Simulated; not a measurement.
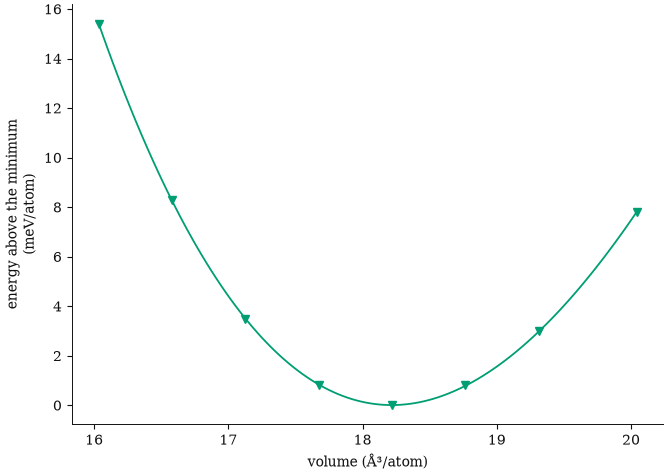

The figure shows the energy above the minimum against volume.

Method: third-order Birch-Murnaghan fit to density functional energies at scaled volumes of the given relaxed cell, shape and atoms relaxed at each volume (as far as symmetry leaves them free); energies count from the fitted minimum; plane waves with PAW datasets, Γ-centred k mesh. Level: PBE with D3(BJ), no spin polarisation.

Q: For which of these solids was it computed?
A. TlF, Fm-3m (No. 225)
B. BN, P-6m2 (No. 187)
C. Li, Fm-3m (No. 225)
D. SnSe, Fm-3m (No. 225)

A: C, Li: energy above the minimum from 0.0 meV/atom to 15.4 meV/atom, V0 18.22 Å³/atom, B0 15.7 GPa. The others give: TlF, energy above the minimum from −4.5 meV/atom to 29.7 meV/atom, V0 24.24 Å³/atom, B0 16.9 GPa; BN, energy above the minimum from 0.0 meV/atom to 17.9 meV/atom, V0 8.96 Å³/atom, B0 27.8 GPa; SnSe, energy above the minimum from −0.2 meV/atom to 79.7 meV/atom, V0 26.69 Å³/atom, B0 52.1 GPa.

For BN, limits of the calculation: pressure derivative unusual.

For SnSe, limits of the calculation: a crossing between the sampled k points may be missed.

For TlF, limits of the calculation: poor fit; pressure derivative unusual.

Wall time of the runs, where recorded: PBE+D3(BJ) single point (14 runs), 1.2 to 3.2 s each; PBE+D3(BJ) fixed-volume relaxation (14 runs, 2 to 4 atoms), 7.3 to 19 s each; PBE+D3(BJ) cell relaxation (4 runs), 3.5 to 49 s each. They ran on one thread of Arm Neoverse V1 or Arm Neoverse V2. The times give a sense of scale, and aren't a controlled comparison. The hosts were shared, and the program was a development build.
